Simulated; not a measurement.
The input:

```
crystal:
  lattice:
    - [3.7630642059, 0.0, 0.0]
    - [-1.8815321029, 3.2589091984, 0.0]
    - [0.0, 0.0, 31.8244159702]
  atoms:
    - { symbol: S, position: [0.6666666667, 0.3333333333, 0.4542712592] }
    - { symbol: Hf, position: [0.0, 0.0, 0.5] }
    - { symbol: S, position: [0.3333333333, 0.6666666667, 0.5457287408] }
  periodic: [true, true, false]
basis:
  ecutwfc: 420
kpoints:
  mp_grid: { grid: [9, 9, 1] }
  band_path:
    path:
      - [0, 0, 0]
      - [0.5, 0, 0]
      - [0.3333333333333, 0.3333333333333, 0]
      - [0, 0, 0]
    npoints: 8
hamiltonian:
  xc: pbe
  dispersion: d3bj
scf:
  occupations: { method: gaussian, width: 0.02 }
output:
  forces: true
  stress: true
  eigenvalues: true
  write_density: true
  write_potential: true
  elf: true
  volumetric_format: npy
relax:
  adjacent_minimum: "off"
  f_tol: 0.01
  max_steps: 40
```

Run as:
```bash
dft run input.yaml --threads 1 --pin off --max-ram 3072MiB --backend cpu --events-out ev --progress --plain --runs-dir out
```

What does the calculation give for the electronic structure? The path is Γ–M–K–Γ.

The material is gapped. The gap along this path is 1.66 eV and indirect, from the valence-band top at Γ to the conduction-band bottom at M; the smallest direct gap is 2.12 eV, at Γ. Two bands meet at the valence-band top at Γ: it is doubly degenerate (spin aside). The top valence band spans 1.5 eV and the lowest conduction band 1.0 eV. The direct gaps are 2.61 eV at M, 2.12 eV at Γ and 4.12 eV at K.

Spin-orbit coupling is left out, which matters for Hf.

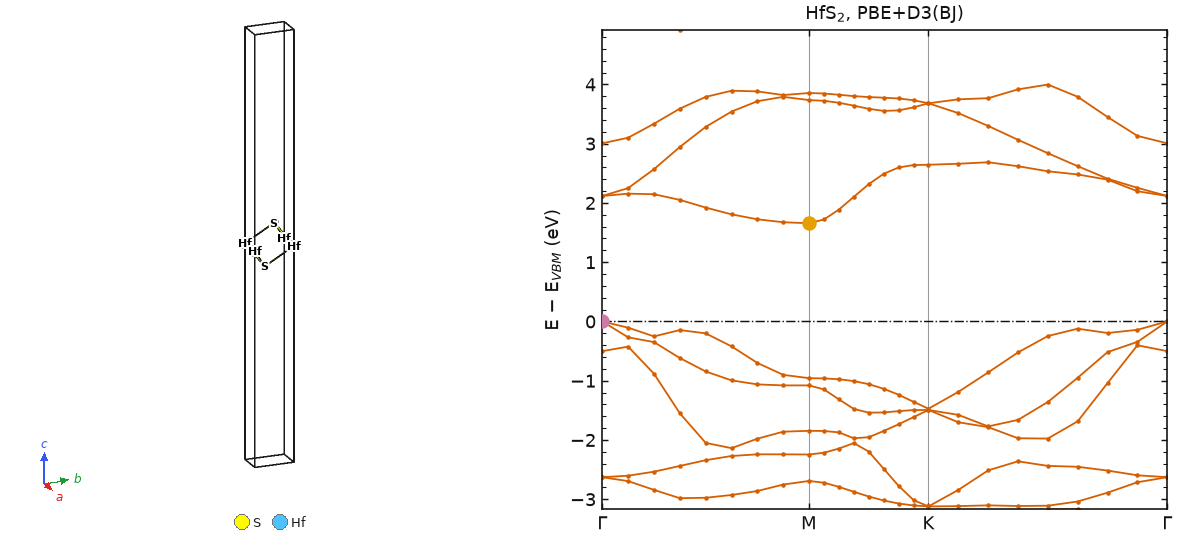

Band structure, beside the structure. Energies are counted from the top of the valence band.

Timing: the PBE+D3(BJ) relaxation behind this (3 atoms in its input) took 31 s of wall time on one thread (processor not recorded). The program was a development build.
